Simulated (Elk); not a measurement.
# LuP: single-point calculation (part 2 of 2)

Continued. System: LuP (Fm-3m, 2 atoms in the cell). Method: DFT, LDA (Perdew-Wang), all-electron APW+lo, Dirac cores, scalar-relativistic bands, no spin polarisation (Elk 11.2.3 (patched build)); R·Gmax 7.5, 10×10×10 k-mesh. The structure derives from a Materials Project entry.

Geometry of the input (Å; fractional positions):
```
0.0000  2.7619  2.7619
2.7619  0.0000  2.7619
2.7619  2.7619  0.0000
Lu 0.0000  0.0000  0.0000
P  0.5000  0.5000  0.5000
```

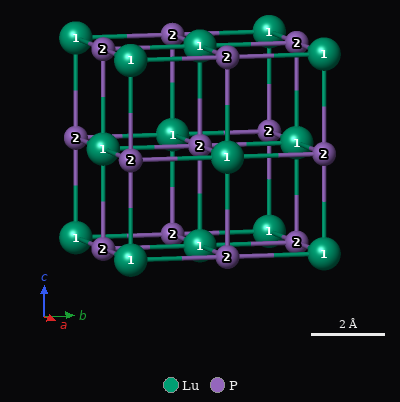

**Figure 1.** The structure as given in the input (ball-and-stick view of the cell 4 times as large as that of the calculation, set on its symmetry axes, seen slightly off an axis; atoms are numbered from 1 in the order of the input).

**INFO.OUT, continued**
```
Energies :
 Fermi                       :     0.13315313769516
 sum of occupied eigenvalues :     -9101.6567351640
 electron kinetic            :      16577.123146836
 core electron kinetic       :      16079.940749379
 Coulomb                     :     -31175.771525944
 Coulomb potential           :     -25267.217472630
 nuclear-nuclear             :     -1267.6869429827
 electron-nuclear            :     -34570.330727637
 Hartree                     :      4662.2461446760
 Madelung                    :     -18542.162789629
 xc potential                :     -411.56240936991
 exchange                    :     -306.86085204888
 correlation                 :     -8.4534087000022
 electron entropic           :    -0.49563072722243E-04
 total energy                :     -14913.962689420

Charges :
 core                        :    56.00000000
 valence                     :    30.00000000
 interstitial                :    3.262968650
 muffin-tins (core leakage)
  species : 1 (Lu)
   atom 1                    :    69.03899870     ( -0.2221920354E-06)
  species : 2 (P)
   atom 1                    :    13.69803265     (  0.3631970077E-03)
 total in muffin-tins        :    82.73703135
 total calculated charge     :    85.99981948
 total charge                :    86.00000000
 error                       :   0.1805248824E-03

RMS change in Kohn-Sham potential (target) :   0.1683026890     (  0.1000000000E-05)
Absolute change in total energy (target)   :   0.2338773587     (  0.1000000000E-04)

[... loops left out ...]

┌──────────────────┐
│ Loop number : 16 │
└──────────────────┘

Energies :
 Fermi                       :     0.25189778553118
 sum of occupied eigenvalues :     -9096.4572072764
 electron kinetic            :      16582.362141016
 core electron kinetic       :      16080.702041322
 Coulomb                     :     -31180.288862224
 Coulomb potential           :     -25260.170634021
 nuclear-nuclear             :     -1267.6869429827
 electron-nuclear            :     -34586.441879786
 Hartree                     :      4673.8399605439
 Madelung                    :     -18550.203545214
 xc potential                :     -418.64871427160
 exchange                    :     -307.06634035733
 correlation                 :     -8.4562339369320
 electron entropic           :    -0.12007900902534E-03
 total energy                :     -14913.449415582

Charges :
 core                        :    56.00000000
 valence                     :    30.00000000
 interstitial                :    3.339080128
 muffin-tins (core leakage)
  species : 1 (Lu)
   atom 1                    :    69.28809336     ( -0.2675716644E-06)
  species : 2 (P)
   atom 1                    :    13.37282651     (  0.3614945728E-03)
 total in muffin-tins        :    82.66091987
 total calculated charge     :    85.99984636
 total charge                :    86.00000000
 error                       :   0.1536430126E-03

RMS change in Kohn-Sham potential (target) :   0.1507298801E-07 (  0.1000000000E-05)
Absolute change in total energy (target)   :   0.4405341315E-05 (  0.1000000000E-04)

Convergence targets achieved

┌──────────────────┐
│ Loop number : 17 │
└──────────────────┘

Energies :
 Fermi                       :     0.25189779284292
 sum of occupied eigenvalues :     -9096.4572067021
 electron kinetic            :      16582.362141478
 core electron kinetic       :      16080.702041597
 Coulomb                     :     -31180.288862246
 Coulomb potential           :     -25260.170634206
 nuclear-nuclear             :     -1267.6869429827
 electron-nuclear            :     -34586.441879650
 Hartree                     :      4673.8399603865
 Madelung                    :     -18550.203545143
 xc potential                :     -418.64871397471
 exchange                    :     -307.06634035421
 correlation                 :     -8.4562339369331
 electron entropic           :    -0.12007899035245E-03
 total energy                :     -14913.449415138

Charges :
 core                        :    56.00000000
 valence                     :    30.00000000
 interstitial                :    3.339080144
 muffin-tins (core leakage)
  species : 1 (Lu)
   atom 1                    :    69.28809335     ( -0.2675705275E-06)
  species : 2 (P)
   atom 1                    :    13.37282650     (  0.3614945772E-03)
 total in muffin-tins        :    82.66091986
 total calculated charge     :    85.99984636
 total charge                :    86.00000000
 error                       :   0.1536429923E-03

┌──────────────────────────────┐
│ Self-consistent loop stopped │
└──────────────────────────────┘

Warning : core states of species 2 leak from the muffin-tin :   0.3614945772E-03

Wrote STATE.OUT
```

**File EVALCORE.OUT**
```
Species :    1 (Lu), atom :    1
 n =  1, l =  0, k =  1 :   -2318.823037
 n =  2, l =  0, k =  1 :   -394.1593159
 n =  2, l =  1, k =  1 :   -376.2951958
 n =  2, l =  1, k =  2 :   -335.2686064
 n =  3, l =  0, k =  1 :   -88.96305564
 n =  3, l =  1, k =  1 :   -81.04871757
 n =  3, l =  1, k =  2 :   -72.30025984
 n =  3, l =  2, k =  2 :   -58.82825274
 n =  3, l =  2, k =  3 :   -56.91663668
 n =  4, l =  0, k =  1 :   -17.33166996
 n =  4, l =  1, k =  1 :   -14.11059396
 n =  4, l =  1, k =  2 :   -12.11143954
 n =  4, l =  2, k =  2 :   -6.807815784
 n =  4, l =  2, k =  3 :   -6.442759574

Species :    2 (P), atom :    1
 n =  1, l =  0, k =  1 :   -75.76915816
 n =  2, l =  0, k =  1 :   -5.854396183
 n =  2, l =  1, k =  1 :   -4.088534723
 n =  2, l =  1, k =  2 :   -4.054950143
```

**File EFG.OUT**
```
(electric field gradient tensor is in Cartesian coordinates)


Species :    1 (Lu), atom :    1

 EFG tensor :
  0.2417918535E-16 -0.1423160309E-15 -0.4534235983E-16
 -0.1423160309E-15  0.4034180513E-16  0.2788509635E-16
 -0.4534235983E-16  0.2788509635E-16 -0.6452099048E-16
 trace :  -0.2465190329E-30
 eigenvalues :
 -0.1149052456E-15 -0.7050235163E-16  0.1854075972E-15


Species :    2 (P), atom :    1

 EFG tensor :
 -0.2277550685E-16  0.4346817875E-16  0.2291223246E-16
  0.4346817875E-16  0.6658950719E-16  0.8357278417E-16
  0.2291223246E-16  0.8357278417E-16 -0.4381400034E-16
 trace :   0.4560602108E-30
 eigenvalues :
 -0.8877352524E-16 -0.3882733192E-16  0.1276008572E-15
```

**File LINENGY.OUT**
```
Species : 1 (Lu), atom : 1
 APW functions :
  l = 0, energy derivative = 0 :   0.1500000000
  l = 1, energy derivative = 0 :   0.1500000000
  l = 2, energy derivative = 0 :   0.1500000000
  l = 3, energy derivative = 0 :   0.1500000000
  l = 4, energy derivative = 0 :   0.1500000000
  l = 5, energy derivative = 0 :   0.1500000000
  l = 6, energy derivative = 0 :   0.1500000000
  l = 7, energy derivative = 0 :   0.1500000000
  l = 8, energy derivative = 0 :   0.1500000000
 local-orbital functions :
  l.o. = 1, l = 0, energy derivative = 0 :   0.1500000000
  l.o. = 1, l = 0, energy derivative = 1 :   0.1500000000
  l.o. = 2, l = 1, energy derivative = 0 :   0.1500000000
  l.o. = 2, l = 1, energy derivative = 1 :   0.1500000000
  l.o. = 3, l = 2, energy derivative = 0 :   0.1500000000
  l.o. = 3, l = 2, energy derivative = 1 :   0.1500000000
  l.o. = 4, l = 3, energy derivative = 0 :   0.1500000000
  l.o. = 4, l = 3, energy derivative = 1 :   0.1500000000
  l.o. = 5, l = 3, energy derivative = 0 :   0.1500000000
  l.o. = 5, l = 3, energy derivative = 0 :   0.8563604732E-01
  l.o. = 6, l = 0, energy derivative = 0 :   0.1500000000
  l.o. = 6, l = 0, energy derivative = 0 :   -1.795047680
  l.o. = 7, l = 1, energy derivative = 0 :   0.1500000000
  l.o. = 7, l = 1, energy derivative = 0 :  -0.7130387559
  l.o. = 8, l = 3, energy derivative = 0 :   0.1500000000
  l.o. = 8, l = 3, energy derivative = 1 :   0.1500000000
  l.o. = 8, l = 3, energy derivative = 2 :   0.1500000000

Species : 2 (P), atom : 1
 APW functions :
  l = 0, energy derivative = 0 :   0.1500000000
  l = 1, energy derivative = 0 :   0.1500000000
  l = 2, energy derivative = 0 :   0.1500000000
  l = 3, energy derivative = 0 :   0.1500000000
  l = 4, energy derivative = 0 :   0.1500000000
  l = 5, energy derivative = 0 :   0.1500000000
  l = 6, energy derivative = 0 :   0.1500000000
  l = 7, energy derivative = 0 :   0.1500000000
  l = 8, energy derivative = 0 :   0.1500000000
 local-orbital functions :
  l.o. = 1, l = 0, energy derivative = 0 :   0.1500000000
  l.o. = 1, l = 0, energy derivative = 1 :   0.1500000000
  l.o. = 2, l = 1, energy derivative = 0 :   0.1500000000
  l.o. = 2, l = 1, energy derivative = 1 :   0.1500000000
  l.o. = 3, l = 0, energy derivative = 0 :   0.1500000000
  l.o. = 3, l = 0, energy derivative = 0 :   0.2281201677
  l.o. = 4, l = 2, energy derivative = 0 :   0.3000000000
  l.o. = 4, l = 2, energy derivative = 1 :   0.3000000000
  l.o. = 5, l = 2, energy derivative = 0 :   0.3000000000
  l.o. = 5, l = 2, energy derivative = 1 :   0.3000000000
  l.o. = 5, l = 2, energy derivative = 2 :   0.3000000000
```

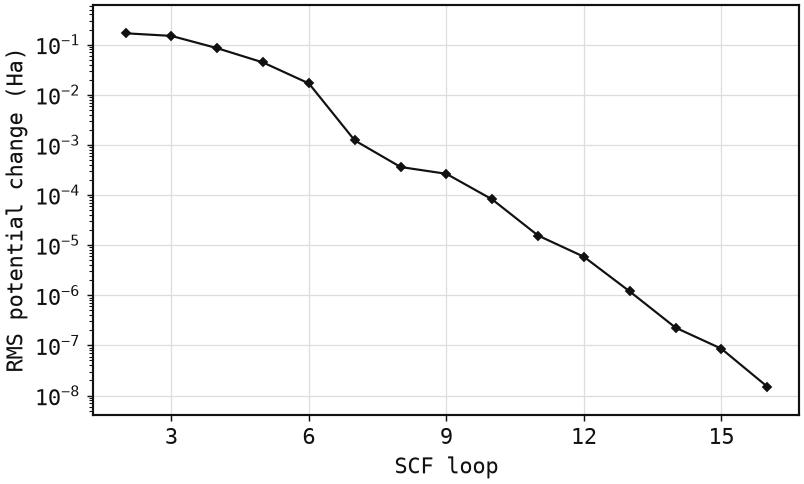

**Figure 2.** Convergence of the self-consistent field: RMS potential change against the SCF loop. The residual falls at every step.

**Summary**

```json
{"quantity": "outcome", "value": "converged"}
{"quantity": "space group (tolerance 0.01 Å)", "value": "Fm-3m (225)"}
{"quantity": "total energy", "value": "−14913.449415 hartree"}
{"quantity": "Fermi energy", "value": "0.251898 hartree"}
{"quantity": "hardware", "value": "1 thread of Intel Xeon (Granite Rapids), 64 GiB of memory available, shared host"}
{"quantity": "wall time", "value": "22 s"}
{"quantity": "peak memory", "value": "0.08 GiB"}
```

**Notes**

Warnings of the run: core states of species 2 leak from the muffin-tin.
